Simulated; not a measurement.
The coordinates of a crystal:

```xyz
30
Lattice="5.2231 0.0000 0.0000 -2.6116 4.5234 0.0000 0.0000 0.0000 13.7948" Properties=species:S:1:pos:R:3 pbc="T T T"
Li    0.0000    3.0156    5.7478
Li    0.0000    0.0000    3.4487
Nb    0.0000    0.0000    6.8974
Nb    2.6116    1.5078    4.5983
O     1.9867    0.0000    3.4487
O     4.2297    1.7206    3.4487
O     1.6182    2.8028    3.4487
O     3.2364    3.0156    5.7478
O     0.9934    1.2950    5.7478
O     3.6049    0.2128    5.7478
Li    0.0000    0.0000   10.3461
Li    2.6116    1.5078    8.0470
Nb    2.6116    1.5078   11.4957
Nb    0.0000    3.0156    9.1965
O    -0.6248    1.5078    8.0470
O     1.6182    3.2284    8.0470
O    -0.9934    4.3106    8.0470
O     3.2364    0.0000   10.3461
O     3.6049    2.8028   10.3461
O     0.9934    1.7206   10.3461
Li    2.6116    1.5078    1.1496
Li    0.0000    3.0156   12.6452
Nb    0.0000    3.0156    2.2991
Nb    0.0000    0.0000    0.0000
O     1.9867    3.0156   12.6452
O     1.6182    0.2128   12.6452
O     4.2297    1.2950   12.6452
O     0.6248    1.5078    1.1496
O     0.9934    4.3106    1.1496
O    -1.6182    3.2284    1.1496
```

Question: Summarise the structure in words.

Answer: The material is LiNbO3. It belongs to space group R-3c (No. 167) and has a rhombohedral (trigonal R) lattice. The cell has 30 atoms, namely 6 Li, 6 Nb, 18 O. The polyhedra are NbO6 octahedra; they share corners. Li is surrounded by three O in a trigonal planar arrangement at 1.99 Å. Nb bonds to six O in an octahedral arrangement at 2.00 Å. Each O atom is coordinated by two Nb and one Li (2.00 Å to Nb, 1.99 Å to Li). The bonds build a three-dimensional framework.

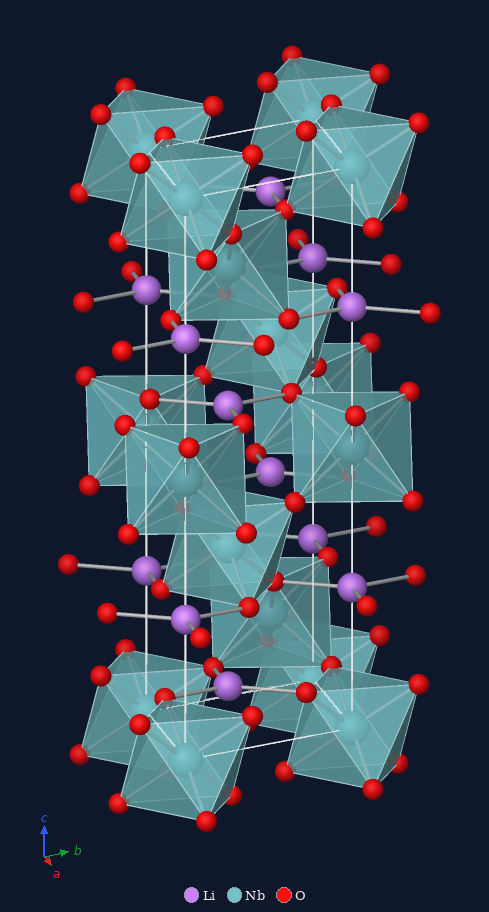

Shown here is a polyhedral view of the crystal, taken slightly off an axis. The conventional unit cell is outlined; an atom on or near a face, edge or corner is repeated at each equivalent position. Some neighbours outside the box are added. Colours: lithium purple, niobium teal, oxygen red.

The structure was taken from a measured structure from the Crystallography Open Database. Earlier steps of the study may have refined or changed the cell and positions. A calculation with the program used it as input.

Timing: the PBE phonon run behind this took 1.9 min (wall time) on 2 threads of AMD EPYC 7R43 (Zen 3), with a peak memory of 0.75 GiB. Command: `dft run input.yaml --threads 2 --pin off --max-ram 5120MiB --backend cpu --events-out ev --progress --plain --runs-dir out`. The host was shared, and the program was a development build.
